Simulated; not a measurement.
**Geometry relaxation, with input and output: Sb**

Sb (Im-3m, 3 atoms in the cell), computed with DFT PBE, scalar-relativistic, plane waves, PAW, no spin polarisation.

The structure derives from a Materials Project entry. It belongs to a series of runs on one base structure; here: 3 of 3 W sites taken by Sb, cell and atoms relaxed. Figures and captions count atoms from 1; the log counts them from 0 in places.

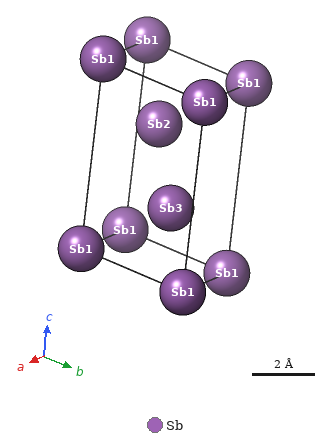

The input geometry (spheres-only view of the cell of the calculation, seen slightly off an axis; atoms are numbered from 1 in the order of the input). An atom can appear more than once, as a periodic image.

### Key numbers

| quantity | value |
| --- | --- |
| outcome | converged |
| space group (tolerance 0.01 Å) | Im-3m (229) |
| electrons treated | 45 |
| free energy | −19452.7633 eV |
| Fermi energy | 11.392 eV |
| gap on the k-point mesh | none (metallic) |
| pressure | −0.02 GPa |
| final volume | 81.85 Å³ |
| largest force (length of the vector) at the end | under 0.001 eV/Å |
| final cell | a = 3.793 Å, b = 3.793 Å, c = 6.290 Å, α = 107.55°, β = 107.55°, γ = 90.00° |
| hardware | 1 thread of Arm Neoverse N1, 24 GiB of memory available, shared host |
| wall time | 79 s |
| peak memory | 0.53 GiB |

### The input
```yaml
crystal:
  lattice:
    - [3.7928737106, 0.0, 0.0]
    - [0.0, 3.7928737106, 0.0]
    - [-1.8964368553, -1.8964368553, 5.6893105659]
  atoms:
    - { symbol: Sb, position: [0.0, 0.0, 0.0] }
    - { symbol: Sb, position: [0.3333333333, 0.3333333333, 0.6666666667] }
    - { symbol: Sb, position: [0.6666666667, 0.6666666667, 0.3333333333] }
basis:
  ecutwfc: 420
kpoints:
  mp_grid: { grid: [12, 12, 12] }
hamiltonian:
  xc: pbe
scf:
  occupations: { method: gaussian, width: 0.1 }
output:
  forces: true
  stress: true
  eigenvalues: true
  write_density: true
  write_potential: true
  elf: true
  volumetric_format: npy
relax:
  adjacent_minimum: "off"
  f_tol: 0.015
  max_steps: 60
  cell: { stress_tol: 0.15 }
```

Launch command:
```bash
dft run input.yaml --threads 1 --pin off --max-ram 2560MiB --backend cpu --events-out ev --progress --plain --runs-dir out
```

### Output
```
Engine: dft, aarch64-unknown-linux-gnu
Pseudopotentials: kind: paw
Pseudopotential: Sb, paw, valence charge 15, recommended cutoff 420 eV (normal), Sb.paw
Functional definition: PBE
  parameter kappa = 0.804
  parameter beta = 0.06672455060314922
  exchange = pbe_x(kappa = kappa, mu = beta*pi^2/3)
  correlation = pbe_c(beta = beta)
Crystal: 3 atoms, lattice volume = 81.846 Å³
Basis set: ecut = 420 eV, 1607 PW (Γ), exchange–correlation on 54×54×90 points (8 copies of the dense FFT grid, shifted against one another)
Bands: 27, of which v1, the nominal top of the filled ones, is band 23 counted from 1 (22 counted from 0)
Symmetry: 48 space group operations
Space group: Im-3m (ITA 229), of the structure as read, at distance tolerance 4.3e-5 Å
k-points: 163 of 1728
Non-local potential: Sb, projectors of the file, l = 0: 2, l = 1: 2, l = 2: 2, l = 3: 2
PAW form: soft (Blöchl's): semilocal exchange-correlation on the pseudo side does not see the compensation charge
PAW one-centre angular grid: Sb, 590 points (default); XC on 64 Gauss nodes
Initial density: superposition of atomic densities (neutral atoms: chi_scale 0, normalization atom), corrected by the library's trained network
Initial wavefunctions: pseudopotential atomic-orbital guess
Functional: x = pbe(κ = 0.804, μ = 0.2195149727645171), c = pbe(β = 0.06672455060314922)
SCF iter   1: F=—  HF=-19452.764446 eV  |F-HF|=—  |Δ(HF+E_count)|=         —  Δρ=9.40e-4  dr2=3.45e-4  ethr=1.77e-3  ⟨swp⟩=5.9  Hψ=18545  notcnv=0
preconditioner: auto → Kerker (q_TF=auto, 2.469 Å⁻¹)  [metal: Δε(μ)=0.017 eV  Ē_g=7.430 eV  σ=0.100 eV  W_gap=0.09  n_scr=24 (ndim 8)  ℏωp=15.9 eV  f_vac=0.000  D(μ)=2.53/eV (n_scr^D=24)]
SCF iter   2: F=—  HF=-19452.763126 eV  |F-HF|=—  |Δ(HF+E_count)|=   1.32e-3  Δρ=6.06e-4  dr2=1.42e-4  ethr=7.66e-7  ⟨swp⟩=2.6  Hψ=9663  notcnv=0
SCF iter   3: F=—  HF=-19452.763197 eV  |F-HF|=—  |Δ(HF+E_count)|=   7.07e-5  Δρ=4.10e-4  dr2=6.76e-5  ethr=3.15e-7  ⟨swp⟩=2.0  Hψ=8003  notcnv=0
SCF iter   4: F=—  HF=-19452.763257 eV  |F-HF|=—  |Δ(HF+E_count)|=   6.06e-5  Δρ=1.16e-4  dr2=6.26e-6  ethr=1.50e-7  ⟨swp⟩=2.0  Hψ=8010  notcnv=0
SCF iter   5: F=—  HF=-19452.763265 eV  |F-HF|=—  |Δ(HF+E_count)|=   7.52e-6  Δρ=5.00e-5  dr2=9.71e-7  ethr=1.39e-8  ⟨swp⟩=2.0  Hψ=5571  notcnv=0
SCF iter   6: F=-19452.763264 eV  HF=-19452.763264 eV  |F-HF|=6.53e-8  |Δ(HF+E_count)|=   6.06e-7  Δρ=1.12e-5  dr2=5.74e-8  ethr=2.22e-10  ⟨swp⟩=8.1  Hψ=30059  notcnv=0
SCF 1 converged in 6 iterations: F = -19452.763264 eV  dr2 = 5.74e-8
  greatest PAW one-centre occupation: 0.996 electrons in one spin orbital (limit 2), on the Sb atom at site 2 (counted from 0), in its partial waves of l = 2
relax step   1: F+E_penalty+E_count = -19452.76326429 eV  Δ(F+E_penalty+E_count) = +0.000e0 eV  max|allowed force component| = 6.363e-29 eV/Å  Δτ_max = 0.0000 Å  P = -0.015 GPa  Ω = 81.846 Å³  (6 SCF iters, dr2 threshold 1.00e-7 eV, accepted)
Initial density: handed on by an earlier stage of this run
Initial wavefunctions: pseudopotential atomic-orbital guess (no wavefunctions were taken with the density)
iter 1 solved again at ethr=3.96e-7 eV; its pass at ethr=3.10e-3 eV (dr2=1.78e-4 eV) is discarded
SCF iter   1: F=—  HF=-19452.763257 eV  |F-HF|=—  |Δ(HF+E_count)|=         —  Δρ=1.03e-5  dr2=5.92e-8  ethr=3.96e-7  ⟨swp⟩=3.0  Hψ=28936  notcnv=0
eigensolver tolerance schedule: the retry pair's looser diagonalisation over-reported the residual by 3012.07 of it (diagonalisation noise at 0.63 of the residual, at the tolerance the schedule requests for it); recorded, not acted on — ethr = c·dr2/N_el stays at c = 1.0e-1
preconditioner: auto → Kerker (q_TF=auto, 2.469 Å⁻¹)  [metal: Δε(μ)=0.017 eV  Ē_g=7.430 eV  σ=0.100 eV  W_gap=0.10  n_scr=24 (ndim 8)  ℏωp=15.9 eV  f_vac=0.000  D(μ)=2.53/eV (n_scr^D=24)]
SCF iter   2: F=—  HF=-19452.763264 eV  |F-HF|=—  |Δ(HF+E_count)|=   6.94e-6  Δρ=5.10e-6  dr2=1.12e-8  ethr=1.31e-10  ⟨swp⟩=2.7  Hψ=8774  notcnv=0
SCF iter   3: F=—  HF=-19452.763264 eV  |F-HF|=—  |Δ(HF+E_count)|=   5.13e-9  Δρ=5.34e-7  dr2=1.78e-10  ethr=1.00e-12  ⟨swp⟩=6.5  Hψ=27259  notcnv=0
SCF iter   4: F=-19452.763264 eV  HF=-19452.763264 eV  |F-HF|=0.00e0  |Δ(HF+E_count)|=  1.09e-11  Δρ=3.09e-7  dr2=6.54e-11  ethr=1.00e-12  ⟨swp⟩=6.0  Hψ=18523  notcnv=0
SCF 2 converged in 4 iterations: F = -19452.763264 eV  dr2 = 6.54e-11
relax step   2: F+E_penalty+E_count = -19452.76326432 eV  Δ(F+E_penalty+E_count) = -2.891e-8 eV  max|allowed force component| = 1.560e-28 eV/Å  Δτ_max = 0.0000 Å  P = -0.015 GPa  Ω = 81.846 Å³  stress off target by 5.78e-2 GPa  SCF on the basis re-selected at this cell (its energy is not comparable with the rows above)  (4 SCF iters)
```

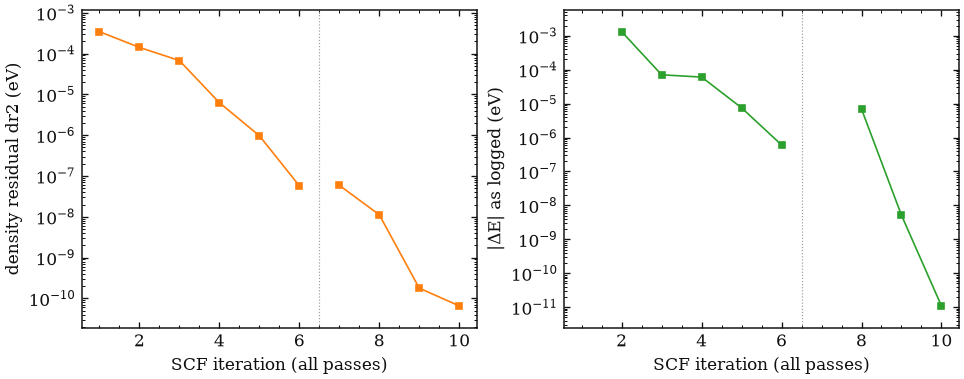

Convergence of the self-consistent field: density residual dr2 and size of the energy change against the SCF iteration. The dotted lines part the SCF passes of the relaxation: geometry steps, rejected trials and re-solves on a re-selected basis. The passes take 6 and 4 iterations.

```
basis re-selected at this cell: Δ(F+E_penalty+E_count) = -2.891e-8 eV, ΔP = +0.000 GPa vs the last step (what re-selecting the basis moved, of the pressure what is left beyond the Pulay correction that the steps carried, after the strain that the cell walked since its last selection, with what the two solves' SCF thresholds leave and, on support functions, any second-order correction that the steps lacked; it is no measure of the basis error at this ecutwfc). This SCF's stress stands 5.78e-2 GPa from its target on what of the cell is left free (relax.cell.stress_tol is 1.50e-1 GPa) and its largest allowed force component is 1.56e-28 eV/Å (relax.f_tol is 1.50e-2 eV/Å): within both
SCF converged after 4 iterations
Free energy (F): -19452.763264 eV
Harris-Foulkes:  -19452.763264 eV  (|F-HF|=0.00e0)
Internal energy: -19452.750612 eV  (E = F + TS)
E sigma→0 (E₀):  -19452.756938 eV
Entropy (-TS):   -0.012652 eV (-4.217 meV/atom)
Fermi energy:    11.392272 eV
--- Per-component energies (eV) ---
  E_band       = -441.852744
  E_kinetic    = 619.106772
  E_local      = -4330.925312  (includes V_loc(G=0)·N_el)
  E_nonlocal   = 1084.455061
  E_hartree    = 1976.439103
  E_xc         = -415.324070
  E_vxc        = -288.676190  (∫ρ·V_xc dr)
  E_paw        = -13723.483967  (= ΣΔE_a)
  E_vpaw       = -1478.690843  (= ΣTr[D̂ρ^β])
  E_aug_tail   = -0.000004  (compensation charges beyond the density's cutoff)
  E_ewald      = -4663.018196
  E_smearing   = -0.012652  (= −TS)
  E_closure    = 0.000000  (closes the sum)
  Σ components = -19452.763264   (vs F -19452.763264, Δ=0.00e0)
--- Forces (eV/Å), atoms counted from 1 ---
  atom   1  Sb     0.00000000     0.00000000     0.00000000
  atom   2  Sb     0.00000000     0.00000000     0.00000000
  atom   3  Sb     0.00000000     0.00000000    -0.00000000
  max |Σ_I F_I| component: 5.93e-28 eV/Å
--- Stress (GPa, compression-positive) ---
        0.006276      -0.000000       0.000000
       -0.000000       0.006276      -0.000000
        0.000000      -0.000000      -0.057802
  P = ⅓ Tr σ = -0.0151 GPa (-0.151 kbar)
--- Band table (eV; the first three rows and the last of 163) ---
  k-point 0: bands = ["-17.8588", "-17.8587", "-17.8587", "-17.8432", "-17.8432", "-17.8293", "-17.8293", "-17.7923", "-17.7922", "-17.7867", "-17.7867", "-17.7867", "-17.7867", "-17.7824", "-17.7824", "-1.3487", "2.9913", "2.9913", "9.9915", "9.9915", "10.6522", "10.6522", "10.6522", "10.6522", "15.4335", "15.4335", "16.7792"]
  k-point 1: bands = ["-17.8581", "-17.8581", "-17.8581", "-17.8482", "-17.8377", "-17.8373", "-17.8213", "-17.7955", "-17.7955", "-17.7928", "-17.7921", "-17.7904", "-17.7786", "-17.7786", "-17.7752", "-1.3167", "2.3544", "3.6399", "9.7043", "10.2838", "10.2838", "10.3580", "11.0814", "11.0814", "15.1211", "15.8032", "16.5945"]
  k-point 2: bands = ["-17.8563", "-17.8563", "-17.8557", "-17.8525", "-17.8448", "-17.8319", "-17.8139", "-17.8045", "-17.8045", "-17.7989", "-17.7943", "-17.7920", "-17.7713", "-17.7713", "-17.7690", "-1.2209", "1.7469", "4.2732", "9.5029", "9.9789", "9.9789", "10.7988", "11.5679", "11.5679", "14.8658", "16.1058", "16.2306"]
  k-point 162: bands = ["-17.8708", "-17.8708", "-17.8361", "-17.8361", "-17.8192", "-17.8191", "-17.8191", "-17.7972", "-17.7972", "-17.7969", "-17.7968", "-17.7952", "-17.7952", "-17.7575", "-17.7575", "2.8053", "2.8053", "3.5679", "6.2088", "6.2088", "8.6838", "8.6838", "8.6838", "11.5255", "11.5255", "13.2310", "13.2310"]
--- Relaxed structure (1 steps of the walk, 1 accepted, 1 SCFs on fresh bases) ---
  F+E_penalty+E_count = -19452.76326432 eV   max|allowed force component| = 1.560e-28 eV/Å   (the final SCF, on the basis selected at the relaxed cell)
  cell:  # Å, volume = 81.8458 Å³
    - [3.7928737106, 0.0, 0.0]
    - [0.0, 3.7928737106, 0.0]
    - [-1.8964368553, -1.8964368553, 5.6893105659]
  atoms:
    - { symbol: Sb, position: [0.0, 0.0, 0.0] }
    - { symbol: Sb, position: [0.33333333333333326, 0.33333333333333326, 0.6666666666666665] }
    - { symbol: Sb, position: [0.6666666666666665, 0.6666666666666665, 0.33333333333333326] }
```

### Trajectory as extended XYZ (Å, eV, eV/Å), 2 frames, from step=1 to step=2
```
3
Lattice="3.7929 0.0000 0.0000 0.0000 3.7929 0.0000 -1.8964 -1.8964 5.6893" Properties=species:S:1:pos:R:3:forces:R:3 step=1 energy=-19452.76326 pressure_GPa=-0.02
Sb    0.0000    0.0000    0.0000    0.0000   0.0000   0.0000
Sb    0.0000    0.0000    3.7929    0.0000   0.0000   0.0000
Sb    1.8964    1.8964    1.8964    0.0000   0.0000   0.0000
3
Lattice="3.7929 0.0000 0.0000 0.0000 3.7929 0.0000 -1.8964 -1.8964 5.6893" Properties=species:S:1:pos:R:3:forces:R:3 step=2 energy=-19452.76326 pressure_GPa=-0.02
Sb    0.0000    0.0000    0.0000    0.0000   0.0000   0.0000
Sb    0.0000    0.0000    3.7929    0.0000   0.0000   0.0000
Sb    1.8964    1.8964    1.8964    0.0000   0.0000   0.0000
```

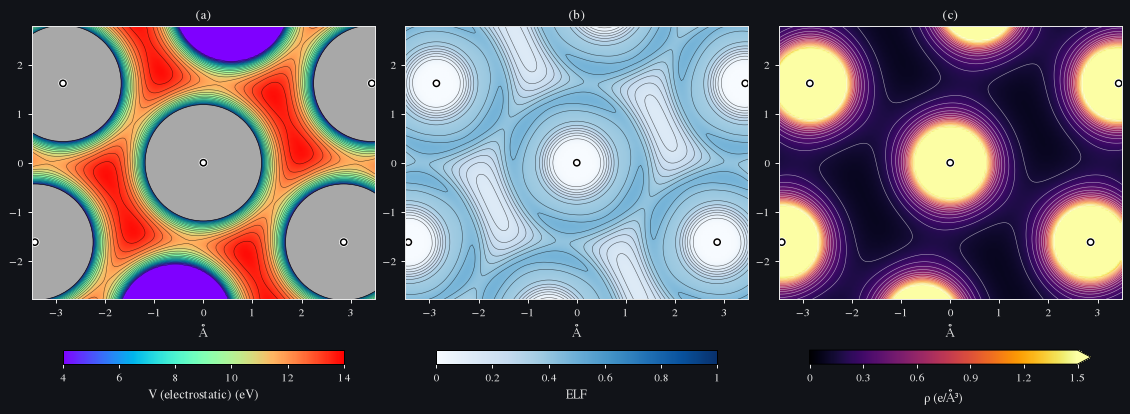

(a) electrostatic potential energy of an electron; (b) ELF; (c) valence charge density (pseudo) on the (11̄0) plane of the calculation cell. Circles mark the nuclei in the plane (Sb). Grey discs, where drawn, cover atomic cores. Atoms in the plane: Sb. Away from the nuclei the density in this plane falls to 0.09 e/Å³ at its lowest. Outside the cores the potential energy rises away from the atoms and is highest about 2.0 Å from the nearest atoms; outside the discs it spans about 9 eV, and its zero is arbitrary. The fields are those of the smooth PAW valence density.

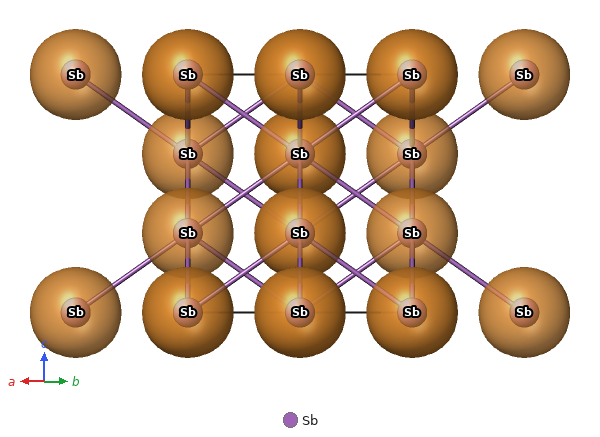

Isosurface of the valence electron density at 0.4 e/Å³ (orange), seen along [110]. Sticks mark near contacts. The outline is the calculation cell. At this value the density breaks into separate islands; it holds about 75 % of the electrons treated as valence (semicore included). It is pinched off along the Sb–Sb (3.28 Å) contacts. On the grid the lowest density along these lines, outside the cores, is 0.18 e/Å³ (Sb–Sb, 3.28 Å).
